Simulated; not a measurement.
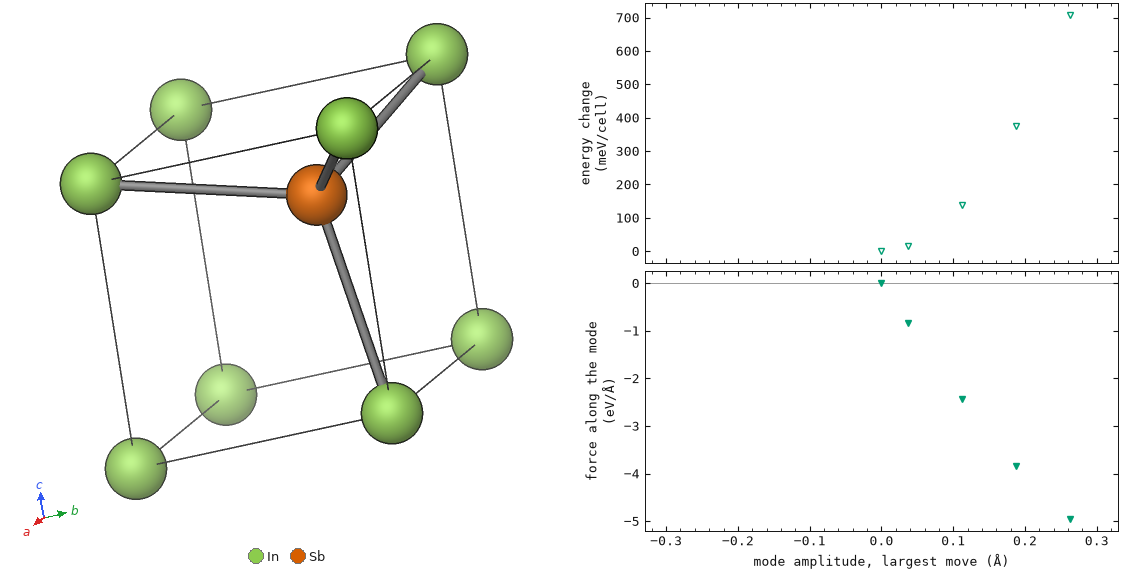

The figure shows the energy change and force along the mode against mode amplitude for InSb, space group F-43m (No. 216). The cell is drawn beside the plot.

The given structure:
```yaml
crystal:
  lattice:
    - [0.00000, 3.31742, 3.31742]
    - [3.31742, 0.00000, 3.31742]
    - [3.31742, 3.31742, 0.00000]
  atoms:
    - { symbol: In, position: [0.00000, 0.00000, 0.00000] }
    - { symbol: Sb, position: [0.75000, 0.75000, 0.75000] }
```

Displacement pattern for amplitude 1 (x, y, z for each atom, in the order of the cell):
| atom | x | y | z |
| --- | --- | --- | --- |
| In1 | 0.00 | 1.00 | 0.00 |
| Sb2 | 0.00 | −0.94 | 0.00 |

Calculation: a normal mode of the cell frozen into a crystal at growing amplitude, by plane-wave density functional theory with PAW datasets, free energies less that of the undisturbed cell; scalar-relativistic. Level: PBE, no spin polarisation.

```
       setting                   value
   wave cutoff                  420 eV
        k mesh                16×16×16
   occupations                Gaussian
smearing width                 0.15 eV
       k shift  (0, 0, 0) (mesh steps)
         start                 relaxed
```

The points at mode amplitude −0.225, −0.075, 0.15 and 0.3 follow from computed ones by symmetry.

The points at mode amplitude −0.3000 Å, −0.2250 Å, −0.1500 Å, −0.0750 Å, 0.0750 Å, 0.1500 Å, 0.2250 Å and 0.3000 Å are left out of the plot. What values does the calculation give there?

```
mode amplitude, largest move (Å)  energy change (meV/cell)  force along the mode (eV/Å)
                         -0.3000                     901.1                          5.4
                         -0.2250                     530.5                          4.4
                         -0.1500                     243.8                          3.2
                         -0.0750                      62.3                          1.6
                          0.0750                      62.3                         -1.6
                          0.1500                     243.8                         -3.2
                          0.2250                     530.5                         -4.4
                          0.3000                     901.1                         -5.4
```

Run times: 9 of the runs behind this (PBE single point; inputs of 2 atoms) took 10 to 37 s of wall time each (median 36 s), on 2 threads of Arm Neoverse V2. Launch command: `dft run input.yaml --threads 2 --pin off --max-ram 5120MiB --backend cpu --events-out ev --progress --plain --runs-dir out`. The hosts were shared with other jobs. The program was a development build.
